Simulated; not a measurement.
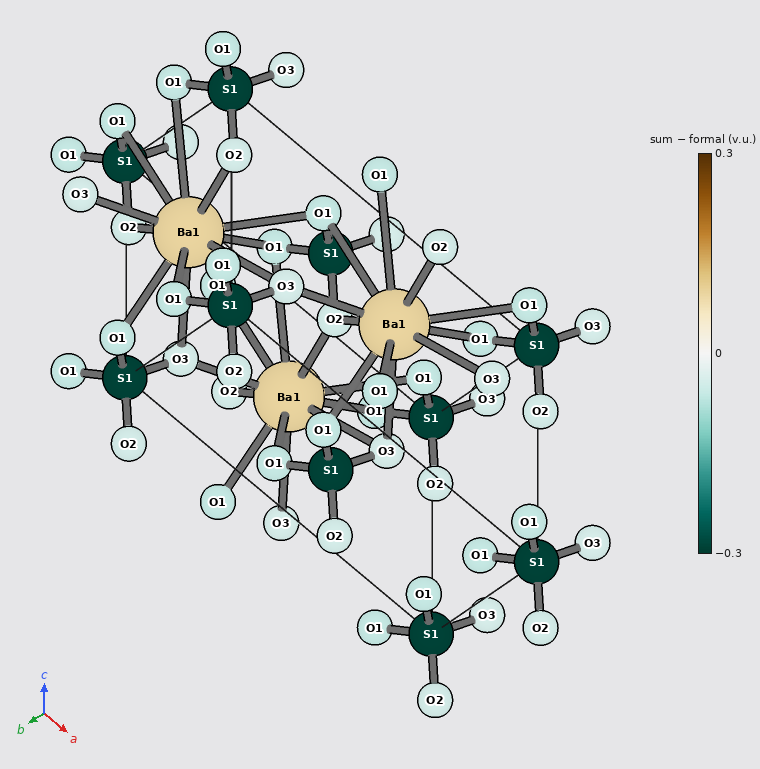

Atoms of BaSO$_{4}$ (Cm, No. 8) coloured by their computed bond-valence sum less the size of their formal valence (view from a free direction).

Bond valence s = exp((R0 − d)/b), R0 fitted to published crystal structures with b = 0.37 Å; R0 in Å: Ba2+–O 2.279; S6+–O 1.620.

Origin of the cell: coordinates from a relaxation with DFT PBEsol, scalar-relativistic, plane waves, PAW.

```
Ba S O
1.0
     8.71921    0.00000    0.00000
     0.00000    5.24171    0.00000
    -2.68494    0.00000    4.14302
Ba S O
2 2 8
Direct
  0.53177 0.00000 0.54219
  0.03177 0.50000 0.54219
  0.99596 0.00000 0.99469
  0.49596 0.50000 0.99469
  0.39226 0.73203 0.97943
  0.00899 0.00000 0.70537
  0.39226 0.26797 0.97943
  0.17877 0.00000 0.29889
  0.89226 0.23203 0.97943
  0.50899 0.50000 0.70537
  0.89226 0.76797 0.97943
  0.67877 0.50000 0.29889
```

Site labels: Ba1 at 0.532, 0.000, 0.542; S1 at 0.996, 0.000, 0.995; O1 at 0.392, 0.732, 0.979; O2 at 0.009, 0.000, 0.705; O3 at 0.179, 0.000, 0.299.

Q: Which site departs most from its formal valence?

A: S1, whose sum is 5.71 against 6: it is underbonded, its bonds being long for the ion.

Q: Give the sums of all sites.

A:
```tsv
site	x, y, z	formal valence	bond-valence sum	difference
Ba1	0.532, 0.000, 0.542	+2	2.09	0.09
S1	0.996, 0.000, 0.995	+6	5.71	-0.29
O1	0.392, 0.732, 0.979	−2	1.94	-0.06
O2	0.009, 0.000, 0.705	−2	1.96	-0.04
O3	0.179, 0.000, 0.299	−2	1.96	-0.04
```

Q: Is the structure strained by this measure?

A: The global instability index (root mean square of the differences over all atoms) is 0.13 v.u.: moderate strain, common in real structures.

Time and hardware: the PBEsol cell relaxation behind this (6 atoms in its input) needed 2.6 min on 2 threads of Arm Neoverse V1, with a peak memory of 0.45 GiB. Launch command: `dft run input.yaml --threads 2 --pin off --max-ram 5120MiB --backend cpu --events-out ev --progress --plain --runs-dir out`. The host was shared, so the time is rough. The program was a development build.
